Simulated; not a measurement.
# Energy of Au along a strain of the cell

System: Au (2 atoms in the cell).
Method: DFT PBEsol, scalar-relativistic, plane waves, PAW, no spin polarisation.

The 5 runs differ only in the geometry, by a strain of the cell at fixed fractional positions. Against run 3, the strain is εxx = η and εyy = η. The structure derives from an entry of the Crystallography Open Database.

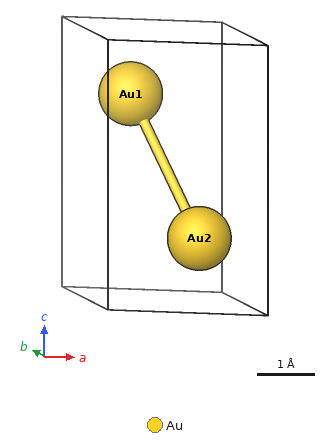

Figure 1. The structure of run 3 (ball-and-stick view of the cell of the calculation, seen slightly off an axis; atoms are numbered from 1 in the order of the input).

**Input of run 3**
```yaml
crystal:
  lattice:
    - [2.8999984104, 0.0, 0.0]
    - [-1.4499992052, 2.5114722944, 0.0]
    - [0.0, 0.0, 4.8068]
  atoms:
    - { symbol: Au, position: [0.3333333333, 0.6666666667, 0.75] }
    - { symbol: Au, position: [0.6666666667, 0.3333333333, 0.25] }
basis:
  ecutwfc: 420
kpoints:
  mp_grid: { grid: [18, 18, 10] }
hamiltonian:
  xc: pbesol
scf:
  occupations: { method: gaussian, width: 0.15 }
output:
  forces: true
  stress: true
  eigenvalues: true
```

Command:
```bash
dft run input.yaml --threads 1 --pin off --max-ram 2560MiB --backend cpu --events-out ev --progress --plain --runs-dir out
```

Lattice vectors (Å) and fractional positions of run 3:
```
   2.899998    0.000000    0.000000
  -1.449999    2.511472    0.000000
   0.000000    0.000000    4.806800
Au  0.333333  0.666667  0.750000
Au  0.666667  0.333333  0.250000
```

Run 4 differs from it as follows:
```diff
-    - [2.8999984104, 0.0, 0.0]
-    - [-1.4499992052, 2.5114722944, 0.0]
+    - [2.9434983866, 0.0, 0.0]
+    - [-1.4717491933, 2.5491443788, 0.0]
```

**Results, with one run withheld**

| run | strain parameter η (%) | free energy per atom, from the lowest run given (meV) | pressure (GPa) |
| --- | --- | --- | --- |
| 1 | −3.0000 | 12.20 | 6.53 |
| 2 | −1.5000 | 0.00 | 0.51 |
| 3 | 0.0000 | 6.87 | −4.36 |
| 4 | 1.5000 | ? | ? |
| 5 | 3.0000 | 64.93 | −11.45 |

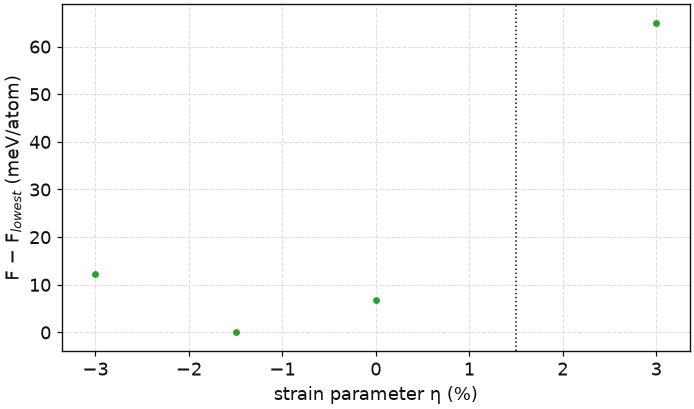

Figure 2. Free energy per atom of the runs given; the dotted line marks run 4.

Fit the runs given and predict run 4.

A quadratic polynomial in the coordinate, fitted to the 4 runs given, misses them by at most 0.94 meV per atom. With x = η + 0.3750, it reads F = 3.3464 + 6.1764 x + 3.5868 x² (meV per atom). At run 4 it gives 27.54 meV per atom, and the run itself gives 29.46. The fit has its minimum at η = −1.2360 %.

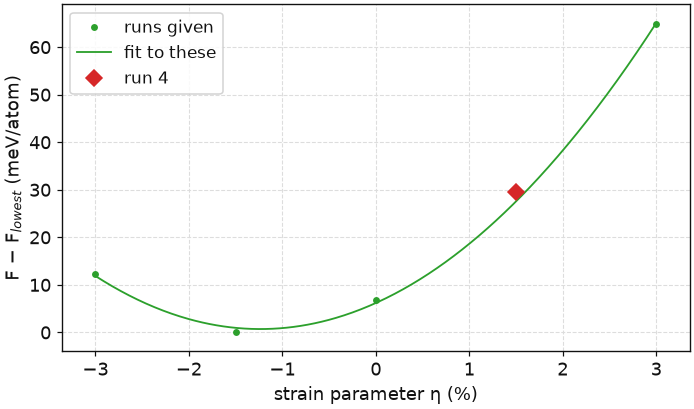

Figure 3. The fit and the withheld run.

**Output, shortened to warnings, some set-up lines, iterations and results (run 4)**
```
Basis set: ecut = 420 eV, 701 PW (Γ), exchange–correlation on 40×40×72 points (8 copies of the dense FFT grid, shifted against one another)
Symmetry: 24 space group operations
k-points: 222 of 3240
Initial density: superposition of atomic densities (neutral atoms: chi_scale 0, normalization atom), corrected by the library's trained network
[...]
SCF iter   1: F=—  HF=-26014.127625 eV  |F-HF|=—  |Δ(HF+E_count)|=         —  Δρ=6.62e-3  dr2=1.47e-2  ethr=1.77e-3  ⟨swp⟩=4.5  Hψ=18843  notcnv=0
SCF iter   2: F=—  HF=-26014.125049 eV  |F-HF|=—  |Δ(HF+E_count)|=   2.58e-3  Δρ=2.85e-3  dr2=2.40e-3  ethr=3.87e-5  ⟨swp⟩=2.1  Hψ=9329  notcnv=0
SCF iter   3: F=—  HF=-26014.124425 eV  |F-HF|=—  |Δ(HF+E_count)|=   6.24e-4  Δρ=6.86e-4  dr2=8.35e-5  ethr=6.32e-6  ⟨swp⟩=2.0  Hψ=6856  notcnv=0
SCF iter   4: F=—  HF=-26014.124438 eV  |F-HF|=—  |Δ(HF+E_count)|=   1.36e-5  Δρ=1.15e-4  dr2=2.37e-6  ethr=2.20e-7  ⟨swp⟩=2.3  Hψ=8346  notcnv=0
SCF iter   5: F=—  HF=-26014.124439 eV  |F-HF|=—  |Δ(HF+E_count)|=   5.91e-7  Δρ=2.48e-5  dr2=2.59e-7  ethr=6.25e-9  ⟨swp⟩=2.4  Hψ=8767  notcnv=0
SCF iter   6: F=-26014.124439 eV  HF=-26014.124439 eV  |F-HF|=1.06e-9  |Δ(HF+E_count)|=   2.53e-8  Δρ=4.77e-6  dr2=8.38e-9  ethr=2.63e-10  ⟨swp⟩=4.7  Hψ=17864  notcnv=0
SCF 1 converged in 6 iterations: F = -26014.124439 eV  dr2 = 8.38e-9
SCF converged after 6 iterations
Free energy (F): -26014.124439 eV
Harris-Foulkes:  -26014.124439 eV  (|F-HF|=1.06e-9)
Internal energy: -26014.115633 eV  (E = F + TS)
E sigma→0 (E₀):  -26014.120036 eV
Entropy (-TS):   -0.008806 eV (-4.403 meV/atom)
Fermi energy:    18.850900 eV
--- Per-component energies (eV) ---
  E_band       = -469.430095
  E_kinetic    = 1207.020651
  E_local      = -3580.460954  (includes V_loc(G=0)·N_el)
  E_nonlocal   = 155.617980
  E_hartree    = 1511.654502
  E_xc         = -451.882817
  E_vxc        = -547.495605  (∫ρ·V_xc dr)
  E_paw        = -19131.539628  (= ΣΔE_a)
  E_vpaw       = -727.423668  (= ΣTr[D̂ρ^β])
  E_aug_tail   = 0.002718  (compensation charges beyond the density's cutoff)
  E_ewald      = -5725.147043
  E_core_change = 0.618958  (= ΣΔE_core)
  E_smearing   = -0.008806  (= −TS)
  E_closure    = 0.000000  (closes the sum)
  Σ components = -26014.124439   (vs F -26014.124439, Δ=0.00e0)
--- Forces (eV/Å), atoms counted from 1 ---
  atom   1  Au     0.00000000    -0.00000000     0.00000000
  atom   2  Au     0.00000000     0.00000000    -0.00000000
  max |Σ_I F_I| component: 0.00e0 eV/Å
--- Stress (GPa, compression-positive) ---
       -8.860862       0.000000      -0.000000
        0.000000      -8.860862      -0.000000
       -0.000000      -0.000000      -7.172957
  P = ⅓ Tr σ = -8.2982 GPa (-82.982 kbar)
```

Notes: Spin–orbit coupling is left out, which matters for Au.

Time and hardware: 5 timed runs behind this (PBEsol single point; inputs of 2 atoms) needed 6.8 to 7.3 s of wall time each (median 7.1 s), on one thread of Arm Neoverse V2. The hosts were shared, so the times are rough. The program was a development build.
